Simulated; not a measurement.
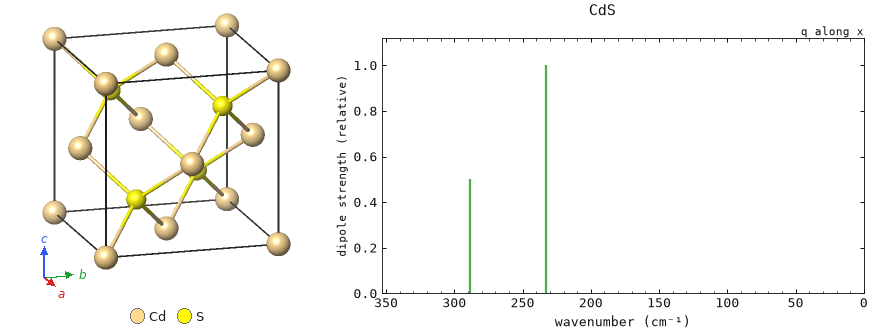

The picture above shows the polar optical modes, transverse and longitudinal, approaching the zone centre along x for CdS, space group F-43m (No. 216). The spectrum is scaled to its strongest line. The conventional cell is drawn beside the plot.

Starting cell:
```cif
data_structure
_symmetry_space_group_name_H-M 'P 1'
_symmetry_Int_Tables_number 1
_cell_length_a 4.1186
_cell_length_b 4.1186
_cell_length_c 4.1186
_cell_angle_alpha 60.000
_cell_angle_beta 60.000
_cell_angle_gamma 60.000
_cell_volume 49.40
loop_
_atom_site_label
_atom_site_type_symbol
_atom_site_fract_x
_atom_site_fract_y
_atom_site_fract_z
_atom_site_occupancy
Cd1 Cd 0.00000 0.00000 0.00000 1
S1 S 0.25000 0.25000 0.25000 1
```

Method: optical phonons of an insulator on the approach to the zone centre along x, y and z with the field of polar modes, imaginary frequencies are negative; plane waves with PAW datasets. Level: PBEsol, no spin polarisation.

```csv
setting,value
wave cutoff,420 eV
k mesh,8×8×8
occupations,fixed
pressure,0 GPa
```

Which of the stronger lines are transverse and which longitudinal?

Answer. The transverse (TO, twofold) lines lie at 232.6 and the longitudinal (LO) ones at 288.5 cm⁻¹, the same along x, y and z by the cubic symmetry.

Limits of the calculation: response not fully shown to be converged on the k mesh.

The computed values:

```json
{"at": "x", "frequency (cm⁻¹)": "232.6", "degeneracy": "2", "dipole strength ((D/Å)²/amu)": "8.68"}
{"at": "x", "frequency (cm⁻¹)": "288.5", "degeneracy": "1", "dipole strength ((D/Å)²/amu)": "4.34"}
```

Timing: the PBEsol phonon run behind this took 7.7 min on one thread of Intel Xeon Platinum 8259CL (Skylake/Cascade Lake), with a peak memory of 1.1 GiB. The command was `dft run input.yaml --threads 1 --pin off --max-ram 4096MiB --backend cpu --events-out ev --progress --plain --runs-dir out`. The host was shared with other jobs. The program was a development build.
